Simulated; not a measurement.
## Mg: a failed or faulty run and its cure

System: Mg (1 atom in the cell).
Method of run A: DFT, r2SCAN, plane waves, PAW, no spin polarisation.

The structure derives from an entry of the Crystallography Open Database. Some settings of this run were made unusual or wrong on purpose. Text and figures count atoms from 1; the logs count them from 0 in places.

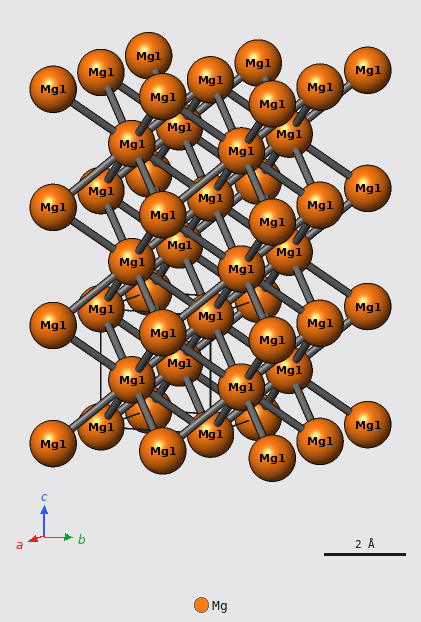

The structure as given in the input (ball-and-stick view of the cell 2 times as large as that of the calculation, set on its symmetry axes, repeated 2 × 2 × 3, seen slightly off an axis; atoms are numbered from 1 in the order of the input).

Input file, run A:
```yaml
crystal:
  lattice:
    - [-1.4765, 1.4765, 1.4765]
    - [1.4765, -1.4765, 1.4765]
    - [1.4765, 1.4765, -1.4765]
  atoms:
    - { symbol: Mg, position: [0.0, 0.0, 0.0] }
kpoints:
  mp_grid: { grid: [24, 24, 24] }
scf:
  occupations: { method: methfessel_paxton, width: 5.0 }
  max_iter: 100
hamiltonian:
  xc: r2scan
  pseudopotentials: { kind: paw }
relax:
  f_tol: 0.002
  max_steps: 80
  cell: {}
output:
  forces: true
  stress: true
```

Launched with:
```bash
dft run input.yaml --threads 1 --pin off --max-ram 2560MiB --backend cpu --events-out ev --progress --plain --runs-dir out
```

Hardware: 1 thread of AMD EPYC (Zen 3), 64 GiB of memory available, shared host.

Output, shortened to warnings, some set-up lines, iterations and results (run A):
```
Basis set: ecut = 500 eV, 321 PW (Γ), exchange–correlation on 80×80×80 points (64 copies of the dense FFT grid, shifted against one another)
Symmetry: 48 space group operations
k-points: 413 of 13824
Initial density: superposition of atomic densities (neutral atoms: chi_scale 0, normalization atom), corrected by the library's trained network
[...]
SCF iter   1: F=—  HF=-1925.191290 eV  |F-HF|=—  |Δ(HF+E_count)|=         —  Δρ=9.04e-3  dr2=3.48e-3  dr2_τ=3.48e-3  ethr=1.77e-3  ⟨swp⟩=4.0  Hψ=29710  notcnv=0
SCF iter   2: F=—  HF=-1925.197637 eV  |F-HF|=—  |Δ(HF+E_count)|=   6.35e-3  S|Δr|=    0.00e0  Δρ=2.92e-3  dr2=3.50e-4  dr2_τ=2.32e-5  ethr=3.48e-5  ⟨swp⟩=2.0  Hψ=11585  …
SCF iter   3: F=—  HF=-1925.197790 eV  |F-HF|=—  |Δ(HF+E_count)|=   1.53e-4  S|Δr|=    0.00e0  Δρ=4.60e-4  dr2=1.42e-5  dr2_τ=1.27e-6  ethr=3.50e-6  ⟨swp⟩=2.0  Hψ=7573  …
SCF iter   4: F=—  HF=-1925.197802 eV  |F-HF|=—  |Δ(HF+E_count)|=   1.20e-5  S|Δr|=    0.00e0  Δρ=6.31e-5  dr2=2.65e-7  dr2_τ=3.73e-8  ethr=1.42e-7  ⟨swp⟩=2.0  Hψ=7050  …
SCF iter   5: F=-1925.197802 eV  HF=-1925.197802 eV  |F-HF|=2.61e-9  |Δ(HF+E_count)|=   5.48e-7  S|Δr|=    0.00e0  Δρ=5.23e-6  dr2=2.08e-9  dr2_τ=2.05e-10  ethr=1.00e-9  …
[... 53 lines ...]
SCF iter   2: F=—  HF=-1926.417011 eV  |F-HF|=—  |Δ(HF+E_count)|=   7.64e-8  S|Δr|=    0.00e0  Δρ=7.02e-6  dr2=7.85e-9  dr2_τ=3.69e-10  ethr=3.30e-10  ⟨swp⟩=1.3  Hψ=5570  …
SCF iter   3: F=—  HF=-1926.417011 eV  |F-HF|=—  |Δ(HF+E_count)|=   6.52e-9  S|Δr|=    0.00e0  Δρ=3.73e-7  dr2=8.13e-12  dr2_τ=2.74e-12  ethr=1.00e-12  ⟨swp⟩=4.2  Hψ=23498  …
SCF iter   4: F=-1926.417011 eV  HF=-1926.417011 eV  |F-HF|=0.00e0  |Δ(HF+E_count)|=  8.19e-12  S|Δr|=    0.00e0  Δρ=6.73e-8  dr2=3.59e-13  dr2_τ=1.12e-13  ethr=1.00e-12  …
SCF 9 converged in 4 iterations: F = -1926.417011 eV  dr2 = 3.59e-13
relax step   9: F+E_penalty+E_count = -1926.41701061 eV  Δ(F+E_penalty+E_count) = -2.731e-5 eV  max|allowed force component| = 0.000e0 eV/Å  Δτ_max = 0.0000 Å  P = +0.027 GPa …
basis re-selected at this cell: Δ(F+E_penalty+E_count) = -2.731e-5 eV, ΔP = -0.000 GPa vs the last step (what re-selecting the basis moved, of the pressure what is left beyond the Pulay correction that the steps carried, after the strain that the cell walked since its last selection, with what the …
SCF converged after 4 iterations
Stability not checked: this state was not tested for a lower state beside it, because cold or Methfessel-Paxton smearing, or corrected tetrahedra, fill the levels in a way that the test cannot read (fill_not_monotonic; see scf.lower_state_search)
Free energy (F): -1926.417011 eV
Harris-Foulkes:  -1926.417011 eV  (|F-HF|=0.00e0)
Internal energy: -1926.228292 eV  (E = F + TS)
E sigma→0 (E₀):  -1926.369831 eV
Entropy (-TS):   -0.188719 eV (-188.719 meV/atom)
Fermi energy:    5.748235 eV
--- Per-component energies (eV) ---
  E_band       = -371.498369
  E_kinetic    = 74.430988
  E_local      = -1619.639819  (includes V_loc(G=0)·N_el)
  E_nonlocal   = 95.922370
  E_hartree    = 578.555565
  E_xc         = -26.354405
  E_vxc        = -38.285794  (∫ρ·V_xc dr)
  E_paw        = -296.354443  (= ΣΔE_a)
  E_vpaw       = -43.550296  (= ΣTr[D̂ρ^β])
  E_aug_tail   = -0.000002  (compensation charges beyond the density's cutoff)
  E_vtau       = 2.513040  (kinetic-family band-sum trace: ∫τ·v_τ [+ j·A + Jᵃ·Aᵃ] dr)
  E_ewald      = -732.762337
  E_core_change = -0.026208  (= ΣΔE_core)
  E_smearing   = -0.188719  (= −TS)
  E_closure    = 0.000000  (closes the sum)
  Σ components = -1926.417011   (vs F -1926.417011, Δ=0.00e0)
--- Forces (eV/Å), atoms counted from 1 ---
  atom   1  Mg     0.00000000     0.00000000    -0.00000000
  max |Σ_I F_I| component: 2.67e-32 eV/Å
--- Stress (GPa, compression-positive) ---
        0.026507      -0.000000      -0.000000
       -0.000000       0.026507       0.000000
       -0.000000       0.000000       0.026507
  P = ⅓ Tr σ = 0.0265 GPa (0.265 kbar)
--- Relaxed structure (7 steps of the walk, 7 accepted, 2 SCFs on fresh bases) ---
  F+E_penalty+E_count = -1926.41701061 eV   max|allowed force component| = 0.000e0 eV/Å   (the final SCF, on the basis selected at the relaxed cell)
  cell:  # Å, volume = 22.8600 Å³
    - [-1.7878808996897049, 1.7878808996897044, 1.7878808996897044]
    - [1.7878808996897049, -1.7878808996897044, 1.7878808996897044]
[...]
```

What went wrong, and how is the input to be mended?

Answer. This input holds a deliberate fault: a smearing of electronvolts (`scf.occupations`). So wide a smearing fills empty bands and washes out gaps and moments. The program still converged; that alone doesn't make its numbers results for the intended system.

A run of the same system that converges differs from this input as follows (lines with − go, lines with + come):
```diff
-  occupations: { method: methfessel_paxton, width: 5.0 }
-  max_iter: 100
+  occupations: { method: fermi_dirac, width: 0.1 }
```

Output, shortened to warnings, some set-up lines, iterations and results (run B):
```
Basis set: ecut = 500 eV, 321 PW (Γ), exchange–correlation on 80×80×80 points (64 copies of the dense FFT grid, shifted against one another)
Symmetry: 48 space group operations
k-points: 413 of 13824
Initial density: superposition of atomic densities (neutral atoms: chi_scale 0, normalization atom), corrected by the library's trained network
[...]
SCF iter   1: F=—  HF=-1925.172083 eV  |F-HF|=—  |Δ(HF+E_count)|=         —  Δρ=9.53e-3  dr2=3.92e-3  dr2_τ=3.34e-3  ethr=1.77e-3  ⟨swp⟩=5.2  Hψ=26075  notcnv=0
SCF iter   2: F=—  HF=-1925.177969 eV  |F-HF|=—  |Δ(HF+E_count)|=   5.89e-3  Δρ=2.85e-3  dr2=3.23e-4  dr2_τ=2.70e-5  ethr=3.92e-5  ⟨swp⟩=2.0  Hψ=10735  notcnv=0  defer=3
SCF iter   3: F=—  HF=-1925.178111 eV  |F-HF|=—  |Δ(HF+E_count)|=   1.42e-4  Δρ=4.51e-4  dr2=1.23e-5  dr2_τ=1.25e-6  ethr=3.23e-6  ⟨swp⟩=2.0  Hψ=5789  notcnv=0  defer=3
SCF iter   4: F=—  HF=-1925.178125 eV  |F-HF|=—  |Δ(HF+E_count)|=   1.34e-5  Δρ=5.15e-5  dr2=2.08e-7  dr2_τ=3.54e-8  ethr=1.23e-7  ⟨swp⟩=1.9  Hψ=4171  notcnv=0  defer=3
SCF iter   5: F=-1925.178125 eV  HF=-1925.178125 eV  |F-HF|=1.05e-9  |Δ(HF+E_count)|=   4.96e-7  Δρ=5.21e-6  dr2=1.84e-9  dr2_τ=1.50e-10  ethr=2.08e-9  ⟨swp⟩=2.0  Hψ=5781  …
[... 53 lines ...]
SCF iter   2: F=—  HF=-1926.385804 eV  |F-HF|=—  |Δ(HF+E_count)|=   7.98e-9  Δρ=4.54e-6  dr2=2.97e-9  dr2_τ=1.03e-10  ethr=1.31e-10  ⟨swp⟩=2.0  Hψ=4814  notcnv=0
SCF iter   3: F=—  HF=-1926.385804 eV  |F-HF|=—  |Δ(HF+E_count)|=   2.72e-9  Δρ=3.94e-7  dr2=8.97e-12  dr2_τ=2.24e-12  ethr=1.00e-12  ⟨swp⟩=4.4  Hψ=15982  notcnv=0
SCF iter   4: F=-1926.385804 eV  HF=-1926.385804 eV  |F-HF|=2.27e-13  |Δ(HF+E_count)|=  3.64e-12  Δρ=6.75e-8  dr2=2.79e-13  dr2_τ=7.66e-14  ethr=1.00e-12  ⟨swp⟩=4.9  Hψ=12092 …
SCF 9 converged in 4 iterations: F = -1926.385804 eV  dr2 = 2.79e-13
relax step   9: F+E_penalty+E_count = -1926.38580430 eV  Δ(F+E_penalty+E_count) = -2.149e-5 eV  max|allowed force component| = 0.000e0 eV/Å  Δτ_max = 0.0000 Å  P = +0.017 GPa …
basis re-selected at this cell: Δ(F+E_penalty+E_count) = -2.149e-5 eV, ΔP = -0.000 GPa vs the last step (what re-selecting the basis moved, of the pressure what is left beyond the Pulay correction that the steps carried, after the strain that the cell walked since its last selection, with what the …
SCF converged after 4 iterations
Free energy (F): -1926.385804 eV
Harris-Foulkes:  -1926.385804 eV  (|F-HF|=2.27e-13)
Internal energy: -1926.373439 eV  (E = F + TS)
E sigma→0 (E₀):  -1926.379622 eV
Entropy (-TS):   -0.012365 eV (-12.365 meV/atom)
Fermi energy:    5.871553 eV
--- Per-component energies (eV) ---
  E_band       = -370.213230
  E_kinetic    = 74.393776
  E_local      = -1613.707034  (includes V_loc(G=0)·N_el)
  E_nonlocal   = 95.894503
  E_hartree    = 576.226557
  E_xc         = -26.430464
  E_vxc        = -38.361865  (∫ρ·V_xc dr)
  E_paw        = -296.277083  (= ΣΔE_a)
  E_vpaw       = -43.382959  (= ΣTr[D̂ρ^β])
  E_aug_tail   = -0.000001  (compensation charges beyond the density's cutoff)
  E_vtau       = 2.497228  (kinetic-family band-sum trace: ∫τ·v_τ [+ j·A + Jᵃ·Aᵃ] dr)
  E_ewald      = -736.447484
  E_core_change = -0.026208  (= ΣΔE_core)
  E_smearing   = -0.012365  (= −TS)
  E_closure    = 0.000000  (closes the sum)
  Σ components = -1926.385804   (vs F -1926.385804, Δ=0.00e0)
--- Forces (eV/Å), atoms counted from 1 ---
  atom   1  Mg     0.00000000    -0.00000000     0.00000000
  max |Σ_I F_I| component: 9.45e-32 eV/Å
--- Stress (GPa, compression-positive) ---
        0.017134      -0.000000      -0.000000
       -0.000000       0.017134       0.000000
        0.000000      -0.000000       0.017134
  P = ⅓ Tr σ = 0.0171 GPa (0.171 kbar)
--- Relaxed structure (7 steps of the walk, 7 accepted, 2 SCFs on fresh bases) ---
  F+E_penalty+E_count = -1926.38580430 eV   max|allowed force component| = 0.000e0 eV/Å   (the final SCF, on the basis selected at the relaxed cell)
  cell:  # Å, volume = 22.5185 Å³
    - [-1.7789344315106286, 1.7789344315106286, 1.7789344315106286]
    - [1.7789344315106286, -1.7789344315106286, 1.7789344315106286]
    - [1.7789344315106286, 1.7789344315106286, -1.7789344315106286]
  atoms:
    - { symbol: Mg, position: [0.0, 0.0, 0.0] }
```

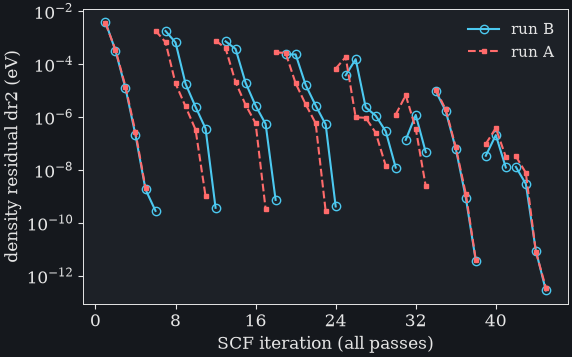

Convergence of the two runs: density residual dr2 against the SCF iteration. A break in a curve parts two SCF passes. Run B takes 45 iterations in all, and run A takes 45.

The two runs side by side:

| quantity | run A | run B |
| --- | --- | --- |
| outcome | converged | converged |
| free energy per atom (eV) | −1926.4170 | −1926.3858 |
| energy per atom, smearing taken to zero (eV) | −1926.3698 | −1926.3796 |
| pressure (GPa) | 0.03 | 0.02 |
| volume per atom (Å³) | 22.86 | 22.52 |
| largest force (eV/Å) | 0.000 | 0.000 |
| SCF iterations | 45 | 45 |
| irreducible k-points | 413 | 413 |
| wall time (shared host) | 1.7 min | 75 s |

The energy of run B (smearing taken to zero) is 9.8 meV per atom lower, which comes mainly from the change of smearing; a solver setting shouldn't move a converged energy. The volume per atom goes from 22.86 to 22.52 Å³. The number of SCF iterations is the same.
